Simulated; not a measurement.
Sn: single-point calculation

The run: single-point calculation of Sn (slab, 4 atoms in the cell). Method and program: DFT PBE, scalar-relativistic, plane waves, PAW, no spin polarisation.

The structure derives from an entry of the Crystallography Open Database. Figures and captions count atoms from 1; the log counts them from 0 in places.

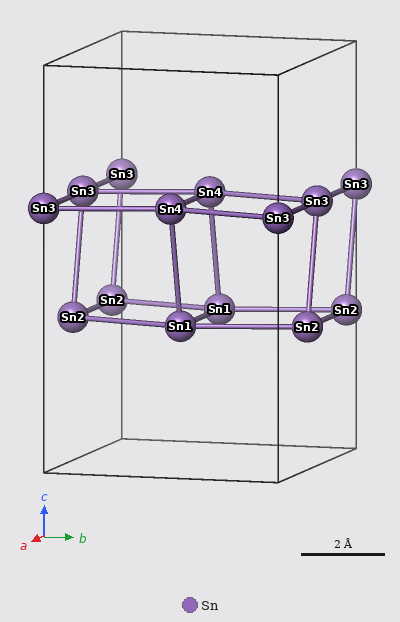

The structure as given in the input (ball-and-stick view of the 2 × 1 repeat of the cell, with the vacuum cut short, seen slightly off an axis; atoms are numbered from 1 in the order of the input). Near neighbours in the crystal (not all of them lie inside the picture): Sn has 5 Sn at 3.08 to 3.21 Å.

Key numbers:

| quantity | value |
| --- | --- |
| outcome | converged |
| electrons treated | 56 |
| free energy | −24095.7310 eV |
| work function, top face | 3.88 eV |
| work function, bottom face | 3.88 eV |
| Fermi energy | 0.781 eV |
| gap on the k-point mesh | none (metallic) |
| work function (upper face) | 3.88 eV |
| largest force (length of the vector) | 0.278 eV/Å |
| hardware | 1 thread of Arm Neoverse V2, 24 GiB of memory available, shared host |
| wall time | 24 s |
| peak memory | 0.53 GiB |

Remarks:

The program warns: the exchange-correlation potential is rough where the density is thin.

The input:
```yaml
crystal:
  lattice:
    - [3.2137631472, 0.0, 0.0]
    - [0.0, 5.9459077624, 0.0]
    - [0.0, 0.0, 17.9729538812]
  atoms:
    - { symbol: Sn, position: [0.5, 0.5, 0.4172936764] }
    - { symbol: Sn, position: [0.25, 0.0, 0.4172936764] }
    - { symbol: Sn, position: [0.0, 0.0, 0.5827063236] }
    - { symbol: Sn, position: [0.75, 0.5, 0.5827063236] }
basis:
  ecutwfc: 420
kpoints:
  mp_grid: { grid: [11, 6, 1] }
hamiltonian:
  xc: pbe
scf:
  occupations: { method: gaussian, width: 0.1 }
output:
  forces: true
  stress: true
  eigenvalues: true
  write_density: true
  write_potential: true
  elf: true
  volumetric_format: npy
efield:
  axis: 3
  dipole_correction: true
```

Run as:
```bash
dft run input.yaml --threads 1 --pin off --max-ram 2560MiB --backend cpu --events-out ev --progress --plain --runs-dir out
```

What the program printed:
```
Engine: dft, aarch64-unknown-linux-gnu
Pseudopotentials: kind: paw
Pseudopotential: Sn, paw, valence charge 14, recommended cutoff 420 eV (normal), Sn.paw
Functional definition: PBE
  parameter kappa = 0.804
  parameter beta = 0.06672455060314922
  exchange = pbe_x(kappa = kappa, mu = beta*pi^2/3)
  correlation = pbe_c(beta = beta)
Crystal: 4 atoms, lattice volume = 343.440 Å³
Basis set: ecut = 420 eV, 6745 PW (Γ), exchange–correlation on 48×80×250 points (8 copies of the dense FFT grid, shifted against one another)
Bands: 34, of which v1, the nominal top of the filled ones, is band 28 counted from 1 (27 counted from 0)
Symmetry: 4 space group operations
k-points: 24 of 66
Non-local potential: Sn, projectors of the file, l = 0: 2, l = 1: 2, l = 2: 2, l = 3: 2
PAW form: soft (Blöchl's): semilocal exchange-correlation on the pseudo side does not see the compensation charge
PAW one-centre angular grid: Sn, 590 points (default); XC on 64 Gauss nodes
Initial density: superposition of atomic densities (neutral atoms: chi_scale 0, normalization atom), corrected by the library's trained network
Initial wavefunctions: pseudopotential atomic-orbital guess
Functional: x = pbe(κ = 0.804, μ = 0.2195149727645171), c = pbe(β = 0.06672455060314922)
SCF iter   1: F=—  HF=-24095.734766 eV  |F-HF|=—  |Δ(HF+E_count)|=         —  Δρ=1.11e-3  dr2=1.26e-2  ethr=1.77e-3  p=-0.000 e·Å  D=-1.48e-14 V/Å  ΔV_dip=0.00 eV  dr2_dipole=7.42e-8  V_vac-E_F(+/−)=4.06/4.06 eV  ⟨swp⟩=8.0  Hψ=3688  notcnv=0
efield: sawtooth ramp at fractional position 0.9500 (placed from the atoms, in the widest stretch of the axis that holds none; the zero of the levels goes with the place), width 0.1000; the density the first Hamiltonian is built on has a dipole p = -0.000 e·Å; the dipole correction subtracts the counter field D = -1.48e-14 V/Å, which shifts the + side's vacuum level by +0.00 eV against the − side's; the planar-averaged density in the ramp window peaks in size at 4.4e-5 e/Å³
preconditioner: auto → LDOS  [metal: Δε(μ)=0.048 eV  Ē_g=18.829 eV  σ=0.100 eV  W_gap=0.26  n_scr=34 (ndim 8)  ℏωp=15.0 eV  f_vac=0.597  D(μ)=4.85/eV (n_scr^D=22)  β→1.0]
SCF iter   2: F=—  HF=-24095.731177 eV  |F-HF|=—  |Δ(HF+E_count)|=   3.59e-3  Δρ=6.63e-4  dr2=1.41e-3  ethr=2.24e-5  p=0.000 e·Å  D=7.97e-6 V/Å  ΔV_dip=-0.00 eV  dr2_dipole=7.20e-8  V_vac-E_F(+/−)=3.93/3.93 eV  ⟨swp⟩=2.3  Hψ=1729  notcnv=0  defer=14
SCF iter   3: F=—  HF=-24095.731300 eV  |F-HF|=—  |Δ(HF+E_count)|=   1.23e-4  Δρ=4.14e-4  dr2=9.37e-4  ethr=2.52e-6  p=0.000 e·Å  D=2.55e-6 V/Å  ΔV_dip=-0.00 eV  dr2_dipole=8.66e-11  V_vac-E_F(+/−)=3.91/3.91 eV  ⟨swp⟩=2.0  Hψ=1487  notcnv=0  defer=14
SCF iter   4: F=—  HF=-24095.730978 eV  |F-HF|=—  |Δ(HF+E_count)|=   3.22e-4  Δρ=7.14e-5  dr2=2.31e-5  ethr=1.67e-6  p=0.000 e·Å  D=1.04e-6 V/Å  ΔV_dip=-0.00 eV  dr2_dipole=1.28e-10  V_vac-E_F(+/−)=3.89/3.89 eV  ⟨swp⟩=2.0  Hψ=1462  notcnv=0  defer=14
SCF iter   5: F=—  HF=-24095.730957 eV  |F-HF|=—  |Δ(HF+E_count)|=   2.15e-5  Δρ=4.17e-5  dr2=1.49e-5  ethr=4.13e-8  p=0.000 e·Å  D=2.86e-7 V/Å  ΔV_dip=-0.00 eV  dr2_dipole=4.30e-11  V_vac-E_F(+/−)=3.89/3.89 eV  ⟨swp⟩=2.0  Hψ=1476  notcnv=0  defer=15
SCF iter   6: F=—  HF=-24095.730954 eV  |F-HF|=—  |Δ(HF+E_count)|=   2.72e-6  Δρ=8.70e-6  dr2=2.43e-7  ethr=2.67e-8  p=0.000 e·Å  D=5.49e-8 V/Å  ΔV_dip=-0.00 eV  dr2_dipole=1.60e-12  V_vac-E_F(+/−)=3.89/3.89 eV  ⟨swp⟩=2.0  Hψ=1450  notcnv=0  defer=15
SCF iter   7: F=-24095.730955 eV  HF=-24095.730955 eV  |F-HF|=9.34e-9  |Δ(HF+E_count)|=   7.93e-7  Δρ=2.03e-6  dr2=1.67e-8  ethr=1.79e-10  p=0.000 e·Å  D=1.26e-8 V/Å  ΔV_dip=-0.00 eV  dr2_dipole=4.33e-13  V_vac-E_F(+/−)=3.88/3.88 eV  ⟨swp⟩=17.3  Hψ=6489  notcnv=0
SCF 1 converged in 7 iterations: F = -24095.730955 eV  dr2 = 1.67e-8
  greatest PAW one-centre occupation: 0.991 electrons in one spin orbital (limit 2), on the Sn atom at site 0 (counted from 0), in its partial waves of l = 2
WARN: The output density's exchange-correlation potential varies sharply where the density is thin. Do not read a vacuum level from v_tot or v_xc, or from such a field of the output density. On a cell that repeats whose density bears no net charge and no dipole along the vacuum's axis use v_es (v_loc + v_h of the components); under efield.dipole_correction with no amplitude use v_es + v_field, which holds any external_charges[].barrier, or the levels of the report's work_function block, which leave it out; under a non-zero efield.amplitude the vacuum is tilted and has no level; on a cell that repeats and bears such a dipole with no correction it is tilted too, and efield.dipole_correction with no amplitude gives each side of its ramp a level where efield: is served; in a cell that repeats whose density bears a net charge (total_charge, or a fill off its count) it is curved and has none; of a slab under crystal.periodic whose density bears no net charge use v_es, which has a level on each side, short of where the two are joined; of another it falls or rises all the way out and has none; of a slab beside external_charges read slab_vacuum_level instead, which it has where they leave it neutral. The grid or the basis barely resolves most such structure, and the values can differ between equally converged runs; as a rule a tighter scf.convergence.dr2_threshold does not remove it. Where the density itself ripples (under the LDA too) a higher basis.ecutwfc lessens it. The files hold the spikes' plane waves up to the density's cutoff. Files: v_tot_of_output_density and the like, and their columns of v_z.tsv (output.write_potential); v_xc_of_output_density and the like, and their columns of v_comp_z.tsv (output.write_potential_components). Measured: with its Gaussian average of σ = 0.25 Å subtracted twice, the exchange-correlation potential is over 0.1 eV at 218 of the grid points where the equally averaged density (valence and model cores) is under 1e-3 e/Å³, and 0.365 eV at the most among them, at an averaged density of 2.5e-8 e/Å³. The input density's (outcome.potential() and, of a run that writes arrays, v_tot and v_xc) is over 0.1 eV, so measured, at 4 points of its own thin density, 0.103 eV at the most. See output.write_potential in the manual, Limitations
SCF converged after 7 iterations
Free energy (F): -24095.730955 eV
Harris-Foulkes:  -24095.730955 eV  (|F-HF|=9.34e-9)
Internal energy: -24095.707035 eV  (E = F + TS)
E sigma→0 (E₀):  -24095.718995 eV
Entropy (-TS):   -0.023920 eV (-5.980 meV/atom)
Fermi energy:    0.781212 eV
Dipole field:    D = 0.000001 V/Å  (p = 0.000001 e·Å, saw-weighted, corrected)
Work function:   Φ+ = 3.8845 eV   Φ− = 3.8845 eV
Levels:          The Fermi level and band energies are counted from a zero that moves with the ramp; work functions are not
--- Per-component energies (eV) ---
  E_band       = -883.567083
  E_kinetic    = 741.388792
  E_local      = -25368.652312  (includes V_loc(G=0)·N_el)
  E_nonlocal   = -130.386951
  E_hartree    = 12835.078413
  E_xc         = -1528.155952
  E_vxc        = -380.835630  (∫ρ·V_xc dr)
  E_paw        = -16541.535016  (= ΣΔE_a)
  E_vpaw       = -1415.224840  (= ΣTr[D̂ρ^β])
  E_aug_tail   = -0.000002  (compensation charges beyond the density's cutoff)
  E_efield     = 0.000000  (sawtooth field / dipole correction)
  E_vefield    = 0.000000  (∫n·V_field dr)
  E_ewald      = 5896.555992
  E_smearing   = -0.023920  (= −TS)
  E_closure    = 0.000000  (closes the sum)
  Σ components = -24095.730955   (vs F -24095.730955, Δ=0.00e0)
--- Forces (eV/Å), atoms counted from 1 ---
  atom   1  Sn    -0.00492063     0.00000000     0.27759230
  atom   2  Sn     0.00492063     0.00000000     0.27759230
  atom   3  Sn    -0.00492047     0.00000000    -0.27759238
  atom   4  Sn     0.00492047     0.00000000    -0.27759238
  max |Σ_I F_I| component: 1.46e-7 eV/Å
--- Stress (GPa, compression-positive) ---
       -1.097164       0.000000       0.000000
        0.000000       0.271164       0.000000
        0.000000       0.000000      -0.770076
  P = ⅓ Tr σ = -0.5320 GPa (-5.320 kbar)
--- Band table (eV; the first three rows and the last of 24) ---
  k-point 0: bands = ["-20.8568", "-20.8303", "-20.8054", "-20.8051", "-20.7709", "-20.7589", "-20.7280", "-20.7002", "-20.6432", "-20.6333", "-20.6319", "-20.6319", "-20.6318", "-20.6280", "-20.6217", "-20.6198", "-20.6141", "-20.6090", "-20.5842", "-20.5122", "-9.4413", "-7.7562", "-6.0769", "-4.2350", "-3.2822", "-2.2518", "-1.9407", "0.6409", "1.3733", "4.0735", "4.6843", "4.7441", "4.9047", "5.3999"]
  k-point 1: bands = ["-20.8468", "-20.8265", "-20.8063", "-20.8062", "-20.7755", "-20.7515", "-20.7236", "-20.6940", "-20.6723", "-20.6514", "-20.6473", "-20.6313", "-20.6199", "-20.6186", "-20.6183", "-20.6165", "-20.6049", "-20.5988", "-20.5874", "-20.5184", "-9.3220", "-7.6377", "-6.6392", "-4.8847", "-2.4717", "-2.1322", "-1.0325", "0.2789", "1.4931", "4.1363", "4.1887", "5.0211", "5.2989", "5.5006"]
  k-point 2: bands = ["-20.8215", "-20.8163", "-20.8088", "-20.8045", "-20.7874", "-20.7329", "-20.7198", "-20.7104", "-20.6790", "-20.6733", "-20.6661", "-20.6380", "-20.6188", "-20.6177", "-20.6104", "-20.6030", "-20.5994", "-20.5871", "-20.5838", "-20.5357", "-8.9644", "-7.5660", "-7.2813", "-5.8648", "-1.7807", "-0.8996", "-0.3505", "0.7104", "1.8471", "3.2491", "3.5190", "4.5441", "5.0151", "5.4179"]
  k-point 23: bands = ["-20.8022", "-20.8022", "-20.7754", "-20.7754", "-20.7291", "-20.7291", "-20.7160", "-20.7160", "-20.6785", "-20.6785", "-20.6623", "-20.6623", "-20.6210", "-20.6210", "-20.5702", "-20.5702", "-20.5442", "-20.5442", "-20.5397", "-20.5397", "-5.6638", "-5.6638", "-4.4669", "-4.4669", "-2.2168", "-2.2168", "-1.3701", "-1.3701", "1.3449", "1.3449", "3.7779", "3.7779", "3.8778", "3.8778"]
```

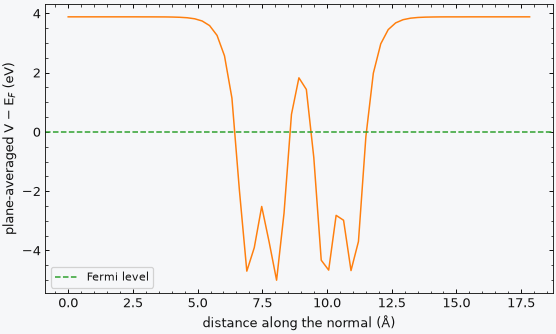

Plane average of the electrostatic potential energy of an electron across the cell, from the Fermi level. The vacuum level lies 3.88 eV above the Fermi level.

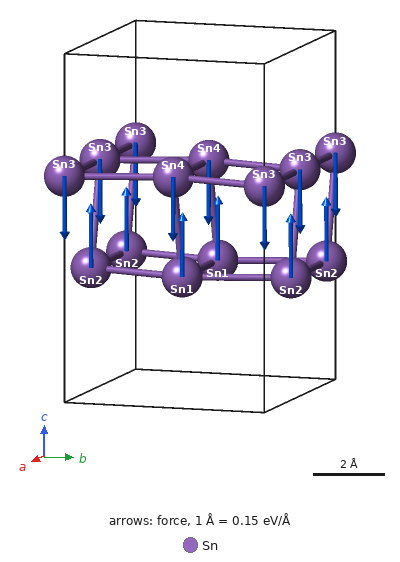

Forces on the atoms as blue arrows (ball-and-stick view of the 2 × 1 repeat of the cell, with the vacuum cut short, seen slightly off an axis; atoms are numbered from 1 in the order of the input). The largest act on all 4 Sn atoms (0.28 eV/Å). The geometry is not a stationary point of this energy.

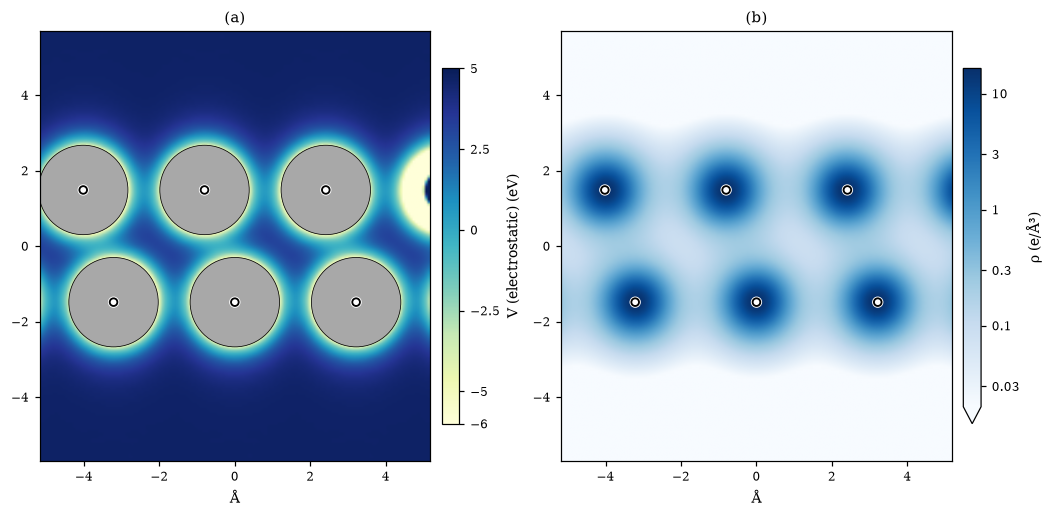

(a) electrostatic potential (local pseudopotential plus Hartree) felt by an electron; (b) valence electron density on the (010) plane of the calculation cell, a cut from vacuum to vacuum. Circles mark the nuclei in the plane (Sn). Grey discs, where drawn, cover atomic cores. The plane passes through Sn nuclei. Sn–Sn (3.08 Å): ρ is about 0.23 e/Å³ halfway. Sn–Sn (3.21 Å): ρ is about 0.18 e/Å³ halfway. The density dies away to nearly zero in the vacuum. The plotted fields are those of the smooth pseudo-waves, so they aren't physical inside the PAW spheres.

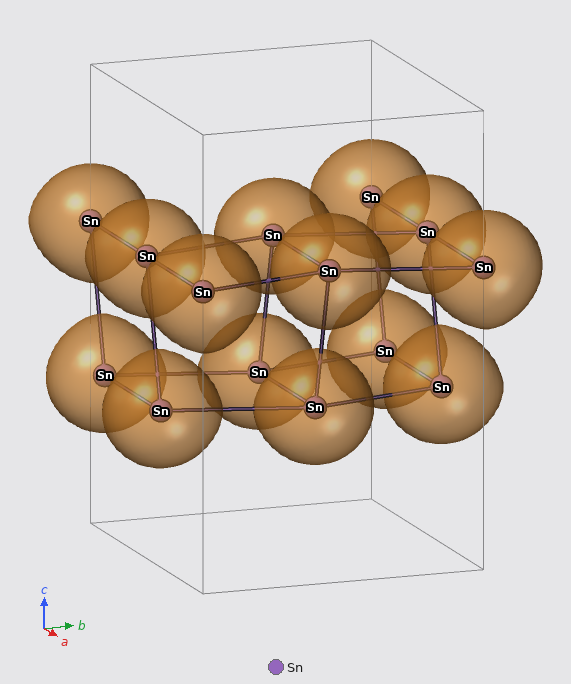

Isosurface of the valence charge density (pseudo) at 0.3 e/Å³ (orange), seen slightly off an axis. Sticks mark near contacts. At this value the density breaks into separate islands; it holds about 80 % of the electrons treated as valence (semicore included). It is pinched off along the Sn–Sn (3.08 Å) and Sn–Sn (3.21 Å) contacts. On the grid the lowest density along these lines, outside the cores, is 0.23 e/Å³ (Sn–Sn, 3.08 Å) and 0.18 e/Å³ (Sn–Sn, 3.21 Å).
